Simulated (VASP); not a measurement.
**Ba2CuWO6: 7 runs along one coordinate**

System: Ba2CuWO6 (I4/m, 10 atoms in the cell).
Method: Kohn-Sham DFT of a periodic cell, PBE, VASP PAW PBE potentials, recommended, no spin polarisation (VASP 6.6.1).

The 7 runs differ only in the geometry, by an even scaling of the cell at fixed fractional positions. The structure derives from an entry of the Crystallography Open Database.

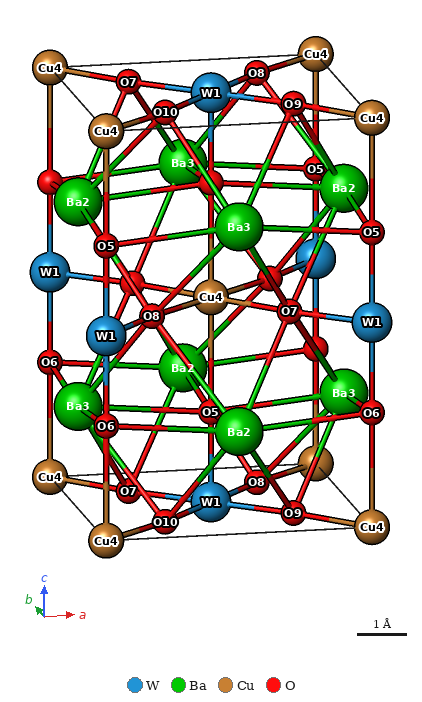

Figure 1. The structure of run 4 (ball-and-stick view of the cell 2 times as large as that of the calculation, set on its symmetry axes, seen slightly off an axis; atoms are numbered from 1 in the order of the input).

**INCAR of run 4**
```
SYSTEM = Ba2CuWO6
  PREC = Accurate
  ENCUT = 520
  EDIFF = 1E-7
  ISMEAR = -1
  SIGMA = 0.05
  LREAL = .False.
  LASPH = .True.
  NELM = 100
  ALGO = Normal
  ISIF = 2
  LWAVE = .False.
  LCHARG = .False.
  GGA = PE
  NBANDS = 52
```

**KPOINTS of run 4**
```
regular mesh
0
Gamma
  7 7 7
  0 0 0
```

**POSCAR of run 4**
```
Ba2CuWO6
1.0
   -2.7821000000      2.7821000000      4.3181500000
    2.7821000000     -2.7821000000      4.3181500000
    2.7821000000      2.7821000000     -4.3181500000
W Ba Cu O
1 2 1 6
Direct
    0.5000000000      0.5000000000      0.0000000000
    0.2500000000      0.7500000000      0.5000000000
    0.7500000000      0.2500000000      0.5000000000
    0.0000000000      0.0000000000      0.0000000000
    0.7200000000      0.7200000000      0.0000000000
    0.2800000000      0.2800000000      0.0000000000
    0.7280000000      0.2380000000      0.9660000000
    0.7620000000      0.7280000000      0.4900000000
    0.2720000000      0.7620000000      0.0340000000
    0.2380000000      0.2720000000      0.5100000000
```

Command:
```bash
cat potpaw_PBE.64/W_sv/POTCAR potpaw_PBE.64/Ba_sv/POTCAR potpaw_PBE.64/Cu/POTCAR potpaw_PBE.64/O/POTCAR > POTCAR
mpirun -np 1 vasp_std > vasp.out
```

Run 6 has the same physical settings and fractional positions; its lattice vectors (Å) are:
```
  -2.818711    2.818711    4.374974
   2.818711   -2.818711    4.374974
   2.818711    2.818711   -4.374974
```

**Results, with one run withheld**

| run | volume per atom (Å³) | free energy per atom, from the lowest run given (meV) | pressure (GPa) |
| --- | --- | --- | --- |
| 1 | 12.567 | 80.64 | 20.52 |
| 2 | 12.834 | 50.24 | 15.62 |
| 3 | 13.102 | 27.61 | 11.21 |
| 4 | 13.369 | 11.95 | 7.26 |
| 5 | 13.637 | 2.54 | 3.71 |
| 6 | 13.904 | ? | ? |
| 7 | 14.171 | 0.00 | −2.33 |

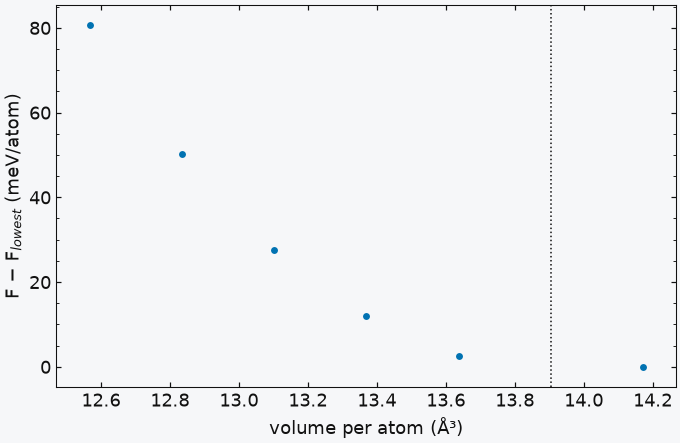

Figure 2. Free energy per atom of the runs given; the dotted line marks run 6.

What should run 6 give?

A cubic polynomial in V^(−2/3) (the Birch–Murnaghan form), fitted to the 6 runs given, misses them by at most 0.03 meV per atom. With x = V^(−2/3) − 0.17848 Å⁻², it reads F = 17.422 + 6237.3 x + 5.2314e+05 x² + 9.587e+05 x³ (meV per atom). At run 6 it gives −1.24 meV per atom, and the run itself gives −1.25. The slope of the fit gives a pressure −dF/dV of 0.71 GPa there, and the run prints 0.52 GPa. The two needn't agree exactly: the fit is approximate, and the printed stress carries an error of its own. The fit has its minimum at 13.968 Å³ per atom, where V d²F/dV² gives 153 GPa. Cell shape and fractional positions are held, so this is the stiffness under even scaling; the relaxed bulk modulus wasn't computed.

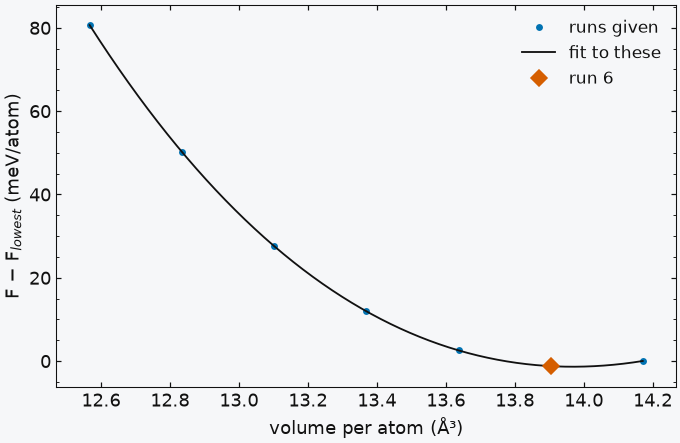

Figure 3. The fit and the withheld run.

**OSZICAR and lines of OUTCAR (run 6)**
```
N       E                     dE             d eps       ncg     rms          rms(c)
DAV:   1     0.946584686305E+03    0.94658E+03   -0.40223E+04  5760   0.170E+03
DAV:   2     0.311860931156E+02   -0.91540E+03   -0.84661E+03  5984   0.470E+02
DAV:   3    -0.836780629298E+02   -0.11486E+03   -0.11138E+03  7096   0.170E+02
DAV:   4    -0.892393148673E+02   -0.55613E+01   -0.55130E+01  8288   0.362E+01
DAV:   5    -0.894263059468E+02   -0.18699E+00   -0.18656E+00  7456   0.526E+00    0.475E+01
DAV:   6    -0.765795893600E+02    0.12847E+02   -0.11633E+02  7680   0.898E+01    0.189E+01
DAV:   7    -0.726827647510E+02    0.38968E+01   -0.26672E+01  8048   0.965E+01    0.116E+01
DAV:   8    -0.723882264444E+02    0.29454E+00   -0.61469E+00  8264   0.274E+01    0.658E+00
DAV:   9    -0.723213909254E+02    0.66836E-01   -0.11501E+00  8064   0.117E+01    0.163E+00
DAV:  10    -0.723060932646E+02    0.15298E-01   -0.86526E-02  7696   0.310E+00    0.403E-01
DAV:  11    -0.723082250302E+02   -0.21318E-02   -0.73547E-03  7760   0.532E-01    0.169E-01
DAV:  12    -0.723089334384E+02   -0.70841E-03   -0.10588E-03  6788   0.208E-01    0.403E-02
DAV:  13    -0.723090279540E+02   -0.94516E-04   -0.17959E-04  8352   0.147E-01    0.248E-02
DAV:  14    -0.723090444192E+02   -0.16465E-04   -0.33399E-05  7812   0.397E-02    0.107E-02
DAV:  15    -0.723090457030E+02   -0.12839E-05   -0.58010E-06  8328   0.198E-02    0.489E-03
DAV:  16    -0.723090455029E+02    0.20011E-06   -0.14292E-06  7812   0.107E-02    0.233E-03
DAV:  17    -0.723090454479E+02    0.54999E-07   -0.12010E-07  4480   0.663E-03
   1 F= -.72309045E+02 E0= -.72295025E+02  d E =-.280416E-01
[... from OUTCAR:]
  free energy    TOTEN  =       -72.30904545 eV
  energy without entropy =      -72.28100387  energy(sigma->0) =      -72.29502466
 E-fermi :   3.7592     XC(G=0): -10.9079     alpha+bet :-12.5889
  free  energy   TOTEN  =       -72.3090454479 eV
  energy  without entropy=      -72.2810038700  energy(sigma->0) =      -72.29502466
```

Notes: The run has no spin polarisation, so a magnetic state may lie lower. Spin–orbit coupling is left out, which matters for W.

Wall times with 10 atoms in the input: PBE single point, 7.1 min; PBE equation of state (6 runs), 6.9 to 7.7 min each. They ran on one MPI rank of AMD EPYC 9R45 (Zen 5). The times give a sense of scale, and aren't a controlled comparison. The hosts were shared with other jobs, which can slow a run.
